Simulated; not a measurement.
## VRhO4 (space group Cmmm, No. 65): the states at the Fermi level

Input file:

```yaml
crystal:
  lattice:
    - [3.235657, -3.241941, 0.0]
    - [3.235657, 3.241941, 0.0]
    - [0.0, 0.0, 3.026939]
  atoms:
    - { symbol: V, position: [0.0, 0.0, 0.0] }
    - { symbol: Rh, position: [0.5, 0.5, 0.5] }
    - { symbol: O, position: [0.701007, 0.298993, 0.0] }
    - { symbol: O, position: [0.190732, 0.190732, 0.5] }
    - { symbol: O, position: [0.809268, 0.809268, 0.5] }
    - { symbol: O, position: [0.298993, 0.701007, 0.0] }
basis:
  ecutwfc: 420
kpoints:
  mp_grid: { grid: [10, 10, 14] }
hamiltonian:
  xc: pbe
  pseudopotentials: { kind: paw }
scf:
  occupations: { method: gaussian, width: 0.05 }
output:
  forces: true
  eigenvalues: true
  eigenstates:
    nscf_kmesh: { grid: [16, 16, 24] }
    top_band: c6
    de_dk: true
    localisation: true
  stress: true
checkpoint:
  write: ck
  compress: false
  write_wavefunctions: false
  write_every: 100000
```

Run with:

```sh
dft run input.yaml --threads 2 --pin off --max-ram 5120MiB --backend cpu --events-out ev --progress --plain --runs-dir out
```

Computed with an electronic-structure code, DFT PBE, scalar-relativistic, plane waves, PAW; levels and slopes on a dense k mesh at the converged density. No spin polarisation. The levels come from a k mesh of 16×16×24 points. The geometry was not relaxed (residual pressure −7 GPa, largest force 0.6 eV/Å). The cell comes from a database of computed structures, not from a measurement.

### 1. The sheets

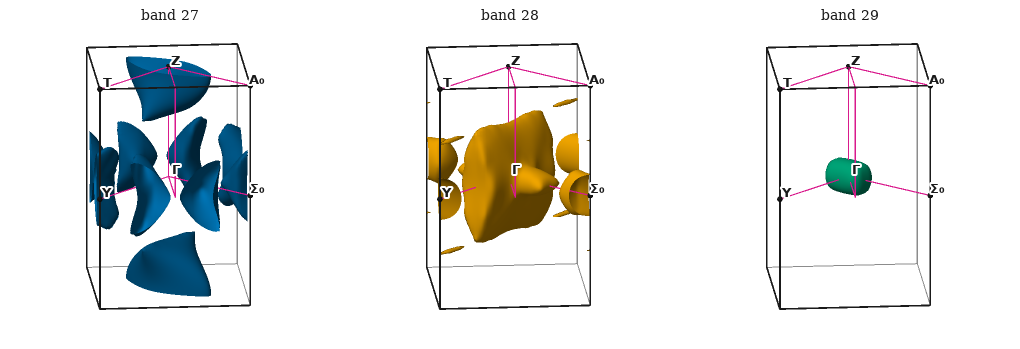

Fermi surface of this crystal. Each panel holds one band. The brighter face of a sheet looks towards empty states.

What does each sheet look like, and where are the electron and hole pockets?

Answer. Three bands cross the Fermi level; this is a three-dimensional metal.

Band 27: one hole pocket centred at Z (5.7 % of the zone) and four hole pockets away from the named points and lines (each 1.0 % of the zone).
Band 28: one electron pocket centred at Γ (7.9 % of the zone), one electron pocket centred at Y (1.1 % of the zone) and specks under 0.04 % of the zone, which the mesh doesn't resolve and which may come from the interpolation.
Band 29: one electron pocket centred at Γ (0.65 % of the zone).
A pocket cut by a face of the zone is counted once with the part on the opposite face.
The shape of the surface of band 27 and band 28 changes its kind within 0.03 eV of this level, so small parts may appear, vanish, join or separate.

### 2. Speeds

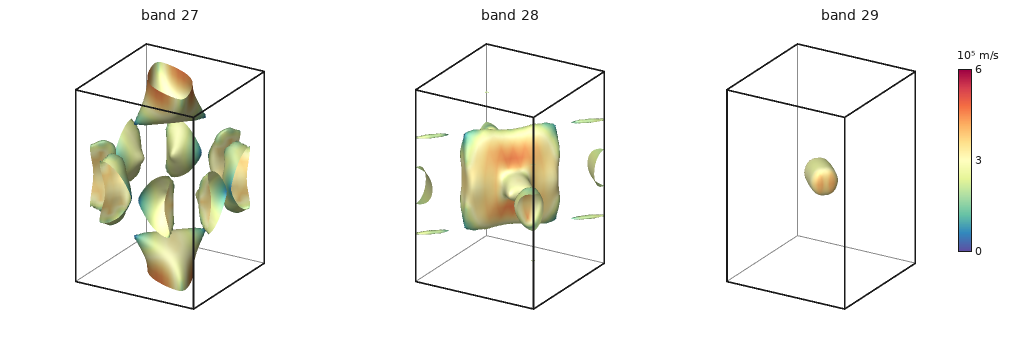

Fermi surface of this crystal, coloured by the Fermi speed.

Give the range and mean of the Fermi speed for each band.

Answer. Band 27: 1.4 to 4.3 × 10⁵ m/s over most of the sheet, 2.5 × 10⁵ m/s on average over states. Band 28: 1.6 to 4.3 × 10⁵ m/s over most of the sheet, 2.7 × 10⁵ m/s on average over states. Band 29: 2.6 to 4.0 × 10⁵ m/s over most of the sheet, 3.1 × 10⁵ m/s on average over states.

Which of these bands adds most to the density of states at the Fermi level?

Answer. Band 27, with 1.7 of 3.0 states/eV per cell.

### 3. Quantum oscillations

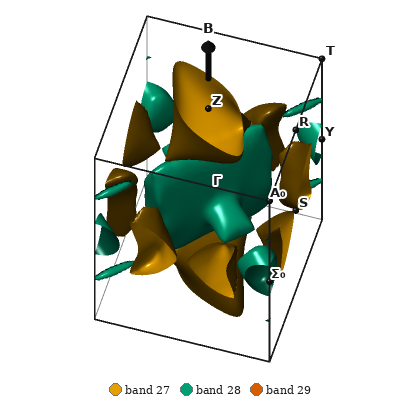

Bands of this crystal with a closed pocket at the Fermi level (other bands may have more); the arrow B points along [001]. Each colour is one band. The brighter face of a sheet looks towards empty states. Conventional cell: a = 6.47 Å, b = 6.48 Å, c = 3.03 Å, α = 90.00°, β = 90.00°, γ = 90.00°.

Estimate the largest cross-section normal to [001], and the quantum-oscillation frequency for a field along [001], of the pocket of band 27 at Z, the pocket of band 28 at Γ and the pocket of band 29 at Γ.

Answer. The hole pocket of band 27 at Z: about 0.30 Å⁻², so F = ħA/2πe ≈ 3.1 kT; it holds 0.11 holes per cell. The electron pocket of band 28 at Γ: about 0.51 Å⁻², so F = ħA/2πe ≈ 5.4 kT; it holds 0.16 electrons per cell. The electron pocket of band 29 at Γ: about 0.10 Å⁻², so F = ħA/2πe ≈ 1.1 kT; it holds 0.013 electrons per cell.

No Hubbard term was used and no spin, so a compound that is really a magnetic or Mott insulator can come out metallic. Spin-orbit coupling is left out; with Rh it can split, shift or remove sheets. A magnetic state wasn't tried and may lie lower. Necks and pockets thinner than about two mesh steps aren't resolved, so separate pockets may in truth be joined.

Cost: 110 s on 2 threads of Arm Neoverse N1, on a shared host, peak memory 1.1 GiB.
